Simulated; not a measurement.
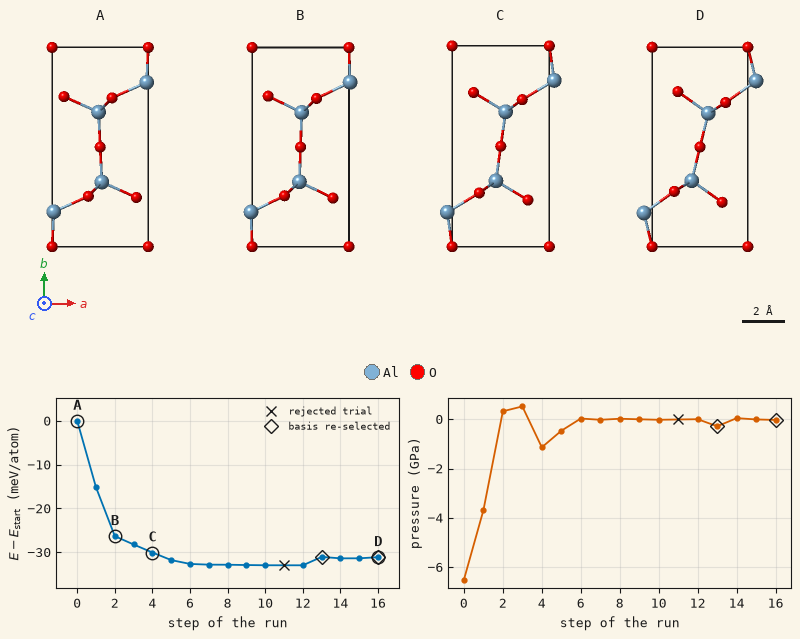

Frames of a relaxation of crystalline Al2O3 (set up in Pnnm), marked on the history of the run. The picture is a ball-and-stick view of the cell of the calculation, seen along the c axis.

Level of theory: DFT LDA, scalar-relativistic, plane waves, PAW. (plane-wave cutoff 420 eV; k-point mesh 6 × 4 × 8; occupations gaussian; smearing width 0.02 eV; no spin polarisation; cell and atoms relaxed; force threshold 0.005 eV/Å; at most 80 steps)

> Describe the path.

After 13 accepted moves (16 points after the start) the energy has fallen by 31.1 meV per atom. The largest force component goes from 0.2 to 0.0029 eV/Å. Pressure: −6.51 GPa at the start and −0.03 GPa at the end. The line search rejected the trial step at point 11 of the run, counted from 0. At 2 points the geometry stayed and the basis and grid were re-selected for the new cell (energy shift of 1.9 meV per atom at most each time). The largest moves relative to the cell, 0.70 Å, are those of O atoms. Largest moves by element: O 0.70 Å, Al 0.48 Å. Cell: a 4.614 → 4.593 Å (−0.5 %), b 9.563 → 9.573 Å (+0.1 %), c 3.120 → 2.975 Å (−4.7 %). Volume −5.0 %. Among the contacts that change: Al–O 1.823 → 1.783 Å, Al–O 1.679 → 1.666 Å. Among the angles between lasting bonds that change: O–Al–O 116.8° → 111.7°, Al–O–Al 118.6° → 123.4°, O–Al–O 117.7° → 113.1°. The space group stays Pnnm (No. 58). Energy changes below include the shifts from bases selected anew. From step 0 to 2: O atoms move most (0.20 Å), volume −3.7 %, energy −26.3 meV per atom. From step 2 to 4: O atoms move most (0.28 Å), volume +1.1 %, energy −3.7 meV per atom. From step 4 to 16: O atoms move most (0.24 Å), volume −2.4 %, energy −1.1 meV per atom.

| step | E − E(0), meV/atom | largest force component, eV/Å | pressure, GPa | volume, Å³/atom | note |
| --- | --- | --- | --- | --- | --- |
| 0 | 0.00 | 0.2010 | -6.51 | 13.766 |  |
| 1 | -15.19 | 0.1443 | -3.70 | 13.523 |  |
| 2 | -26.32 | 0.0750 | 0.32 | 13.251 |  |
| 3 | -28.22 | 0.0492 | 0.52 | 13.271 |  |
| 4 | -30.05 | 0.1802 | -1.14 | 13.393 |  |
| 5 | -31.78 | 0.0692 | -0.47 | 13.279 |  |
| 6 | -32.66 | 0.0382 | 0.03 | 13.180 |  |
| 7 | -32.82 | 0.0314 | -0.02 | 13.160 |  |
| 8 | -32.84 | 0.0269 | 0.02 | 13.158 |  |
| 9 | -32.91 | 0.0017 | 0.00 | 13.148 |  |
| 10 | -32.96 | 0.0051 | -0.02 | 13.138 |  |
| 11 | -32.98 | 0.0064 | 0.02 | 13.133 | rejected |
| 12 | -32.97 | 0.0003 | 0.00 | 13.136 |  |
| 13 | -31.05 | 0.0007 | -0.29 | 13.136 | same geometry, new basis |
| 14 | -31.38 | 0.0151 | 0.04 | 13.076 |  |
| 15 | -31.37 | 0.0028 | -0.01 | 13.078 |  |
| 16 | -31.12 | 0.0029 | -0.03 | 13.078 | same geometry, new basis |

Time and hardware: a run of the LDA cell relaxation behind this (10 atoms in its input) took 37 s (wall time) on 2 threads of AMD EPYC 9R45 (Zen 5), with a peak memory of 0.59 GiB. Command: `dft run input.yaml --threads 2 --pin off --max-ram 5120MiB --backend cpu --events-out ev --progress --plain --runs-dir out`. The host was shared with other jobs. The program was a development build.
